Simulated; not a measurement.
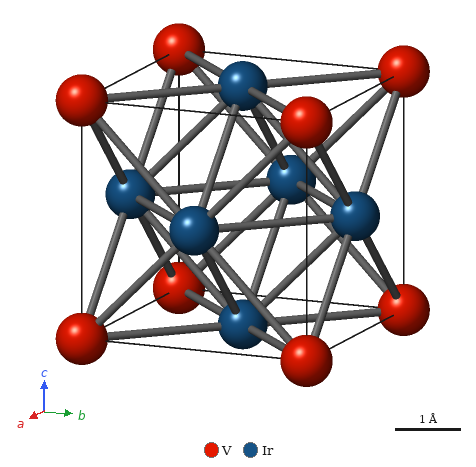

Ball-and-stick representation of a periodic structure, projected slightly off an axis. Thin lines show the conventional unit cell, with boundary atoms drawn in all their periodic places. Cell: a = 3.79 Å, b = 3.79 Å, c = 3.79 Å, α = 90.00°, β = 90.00°, γ = 90.00°.

It goes back to a structure as deposited in the Crystallography Open Database. Earlier steps of the study, as a rule a relaxation of our own, may have changed the cell and positions, so they can lie some per cent off the listed ones. It was run through an electronic-structure code as a DFT input.

In words:

Its composition is VIr3. Space group: Pm-3m (No. 221). Lattice: primitive cubic. It belongs to the family called Cu₃Au (L1₂) type. In the cell are 1 V, 3 Ir, which makes 1 formula unit. The coordination shell of V holds twelve Ir in a cuboctahedral arrangement at about 2.7 Å. About every Ir there are eight Ir and four V in a cuboctahedral arrangement (about 2.7 Å to Ir, 2.7 Å to V). The bonds build a three-dimensional framework.

All computed values are from the program, DFT PBEsol, scalar-relativistic, plane waves, PAW. Settings: a basis cut at 420 eV, a 12×12×12 mesh of k-points, Gaussian smearing of 0.1 eV, no spin polarisation.

What is the electronic character?

No gap: in this calculation bands cross the Fermi level.

State the Bader charges by element.

V +1.30 e; Ir -0.43 e.

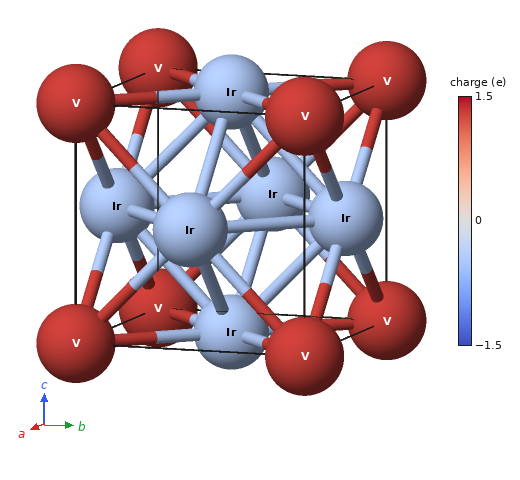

The atoms coloured by those charges. The run's cell of 4 atoms is drawn.

Is this an equilibrium geometry for the method given?

Yes. All forces vanish to within 0.01 eV/Å. The pressure is 0.0 GPa, close to zero.

The PBEsol single point behind this (4 atoms in its input) needed 58 s on one thread of Arm Neoverse V1, with a peak memory of 0.53 GiB. Command: `dft run input.yaml --threads 1 --pin off --max-ram 2560MiB --backend cpu --events-out ev --progress --plain --runs-dir out`. The host was shared, and the program was a development build.
